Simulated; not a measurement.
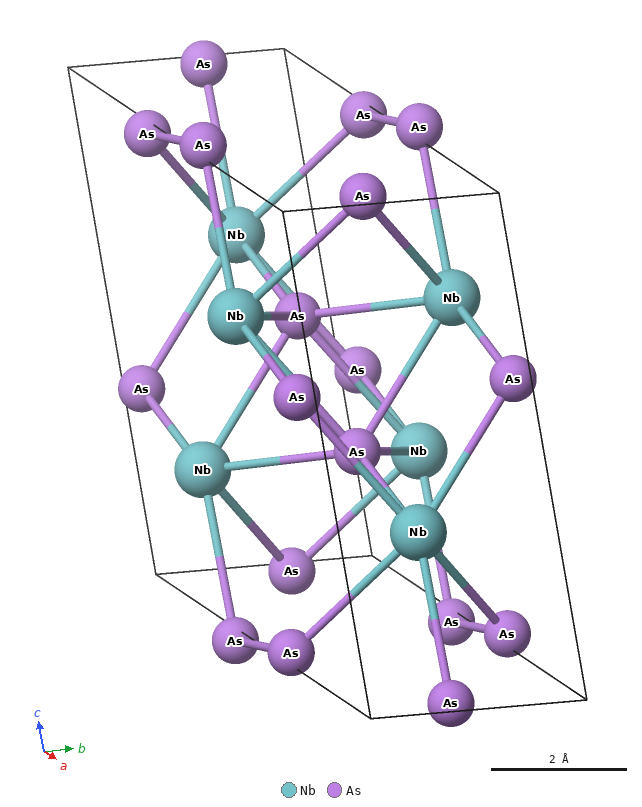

Ball-and-stick drawing of the structure, looking slightly off an axis. Atoms at the boundary of the conventional unit cell (the box) are drawn once for each face, edge or corner they touch. Cell: a = 9.43 Å, b = 3.41 Å, c = 7.87 Å, α = 90.00°, β = 119.40°, γ = 90.00°.

The model was built from a structure as deposited in the Crystallography Open Database. Earlier steps of the study may have refined or changed the cell and positions. The program was used for an electronic-structure calculation on it.

Question: Explain the picture.

Answer: Formula: NbAs$_{2}$. It is base-centred monoclinic, space group C2/m (No. 12). Counting shared atoms by their share gives 4 Nb, 8 As, or 12 atoms. Around each Nb lie eight As at about 2.7 to 2.8 Å. As takes two kinds of site: 4i with three Nb and one As (about 2.7 Å to Nb, 2.5 Å to As); 4i with five Nb at about 2.7 Å. Some metal-metal contacts may not be counted. The bonds build a three-dimensional framework.

Method used: DFT PBE, scalar-relativistic, plane waves, PAW. It ran with an energy cutoff of 420 eV, k-points about 0.17 Å⁻¹ apart, Gaussian smearing of 0.1 eV, no spin polarisation.

Question: Metal or not?

Answer: No gap: in this calculation bands cross the Fermi level.

Question: What charge does Bader's analysis assign to each element?

Answer: Nb +1.16 e; As -0.73 to -0.43 e.

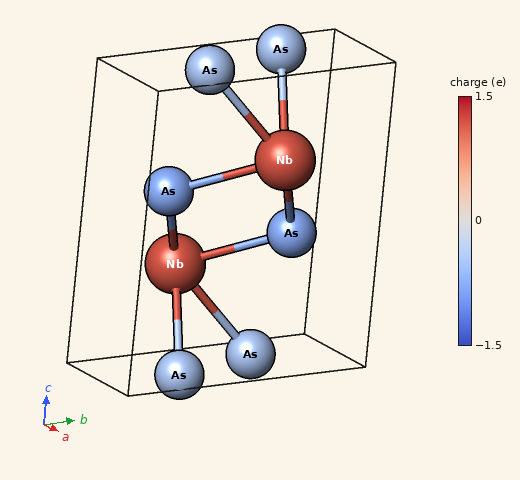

The atoms coloured by those charges. The run's cell of 6 atoms is drawn in a reduced setting, so axes and origin can differ from the first picture.

Question: Is the structure in equilibrium?

Answer: Yes. All forces vanish to within 0.01 eV/Å. The pressure is 0.0 GPa, close to zero.

Time and hardware: a run of the PBE single point behind this (6 atoms in its input) took 8 min of wall time on one thread of AMD EPYC (Zen 3), with a peak memory of 1.7 GiB. Launch command: `dft run input.yaml --threads 1 --pin off --max-ram 2560MiB --backend cpu --events-out ev --progress --plain --runs-dir out`. The host was shared with other jobs. The program was a development build.
